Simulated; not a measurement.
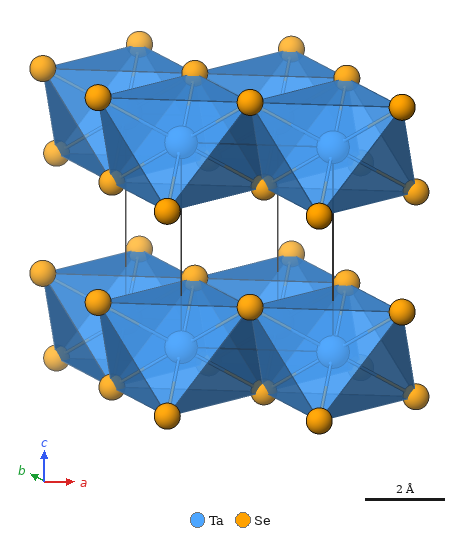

This is a symmetric starting cell of TaSe2 (made from another compound by putting Ta in place of Pt). A polyhedral model of the cell of the calculation, seen from a free direction.

The calculation used an electronic-structure code, DFT PBEsol, scalar-relativistic, plane waves, PAW. (plane-wave cutoff 420 eV; k-point mesh 12 × 12 × 8; occupations gaussian; smearing width 0.1 eV; no spin polarisation)

The variant: All lengths are scaled by +1.3 % (volume +3.9 %), the atoms keeping their fractional coordinates. No relaxation follows. The starting cell wasn't computed here and needn't be at equilibrium, so the pressure needn't be due to the change alone.

> What does the calculation give for the changed structure?

Among the bonded contacts that change: Se–Ta 2.630 → 2.664 Å. The space group stays P-3m1 (No. 164). The pressure is −7.5 GPa (not all of it need come from the change, since the unchanged cell can be under pressure at this level too). The principal stresses (compression positive) are 3.2 GPa along c and −12.8 GPa across it. The largest forces, 0.35 eV/Å, act on 2 Se atoms of the calculation's cell.

The PBEsol single point behind this (3 atoms in its input) took 18 s of wall time on one thread (processor not recorded). The program was a development build.
